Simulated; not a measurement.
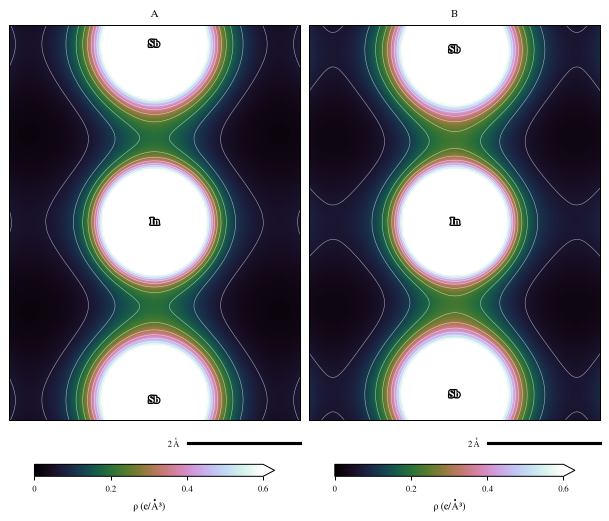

InSb. The valence electron density of two cells that differ in size, on the (011̄) plane of each (indices in the axes of the calculation cell), at one length scale and on one colour scale: A has 32.0 Å³ an atom and B 29.1.

These are results of DFT PBE, scalar-relativistic, plane waves, PAW, not measurements.

Core electrons are frozen (PAW), and the valence fields are smoothed inside the atomic spheres.

The larger cell:

```yaml
crystal:
  lattice:
    - [0.00000, 3.17440, 3.17440]
    - [3.17440, 0.00000, 3.17440]
    - [3.17440, 3.17440, 0.00000]
  atoms:
    - { symbol: In, position: [0.00000, 0.00000, 0.00000] }
    - { symbol: Sb, position: [0.50000, 0.50000, 0.50000] }
```

The smaller cell: a = 4.349 Å, b = 4.349 Å, c = 4.349 Å, α = 60.00°, β = 60.00°, γ = 60.00°.

Question: What changes from the larger cell to the smaller?

Answer: From the larger cell to the smaller, the shortest In–Sb contact goes from 3.17 to 3.08 Å, and the density at its midpoint from 0.2 to 0.23 e/Å³; the pressure goes from −3.6 to 0.0 GPa.

Wall times with 2 atoms in the input: PBE single point, 5.3 s; PBE cell relaxation, 12 s. They ran on one thread of Intel Xeon Platinum 8488C (Sapphire Rapids). The times give a sense of scale, and aren't a controlled comparison. The hosts were shared with other jobs. The program was a development build.
